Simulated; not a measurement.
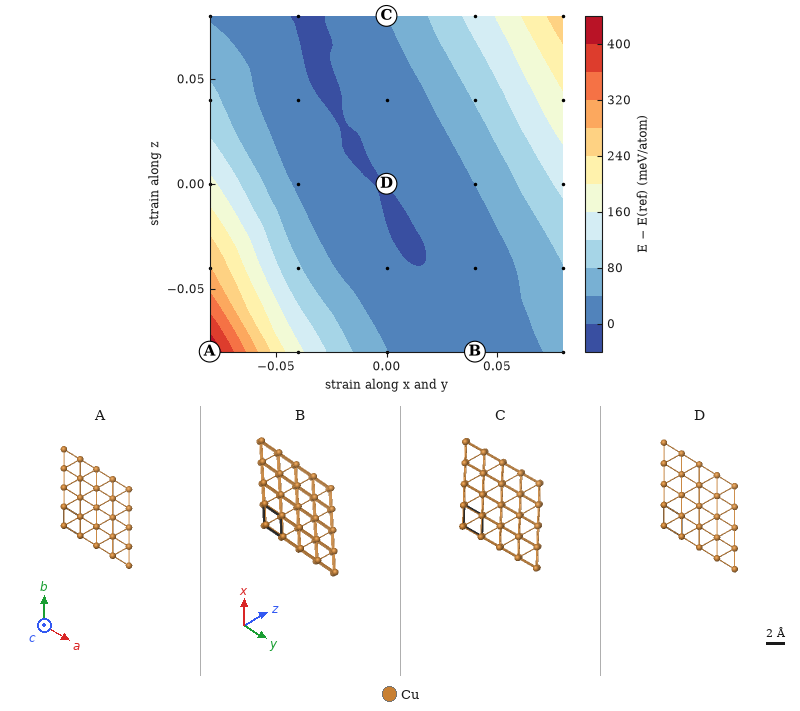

A scan of solid Cu (I4/mmm): the cell is strained equally along x and y and separately along z, with the atoms kept at their fractional coordinates. x, y and z are the Cartesian axes of the input. The map is interpolated between the computed points (dots). The lettered frames are marked on it. A ball-and-stick model of the cell of the calculation, repeated 4 × 4 × 2 with one cell outlined, seen along the c axis.

Method: DFT PBEsol, scalar-relativistic, plane waves, PAW. Settings: plane-wave cutoff 420 eV; k-point mesh 24 × 24 × 24; occupations gaussian; smearing width 0.15 eV; no spin polarisation. Energies (free energies at the smearing named) are counted from the cell as listed in its source, which wasn't relaxed.

Where is the lowest point of the map, and what else does it tell?

Answer. In pairs of (strain along x and y; strain along z): the lowest computed point lies at (−0.040, 0.080) (−2 meV/atom), the highest at (−0.080, −0.080) (436 meV/atom). It lies on the edge of the grid, so the true minimum may be outside the range scanned. The pressure runs from −21.6 GPa at (0.080, 0.080) to 72.9 GPa at (−0.080, −0.080). The frames lie at A (−0.080, −0.080): 436 meV/atom, B (0.040, −0.080): 10 meV/atom, C (0.000, 0.080): 39 meV/atom, D (0.000, 0.000): 0 meV/atom.

Run times: 25 of the runs behind this (PBEsol single point) needed 4.4 to 14 s of wall time each (median 4.7 s), on one thread of Arm Neoverse V1 or Intel Xeon 6975P-C (Granite Rapids). Launch command: `dft run input.yaml --threads 1 --pin off --max-ram 2560MiB --backend cpu --events-out ev --progress --plain --runs-dir out`. The hosts were shared, so the times are rough. The program was a development build.
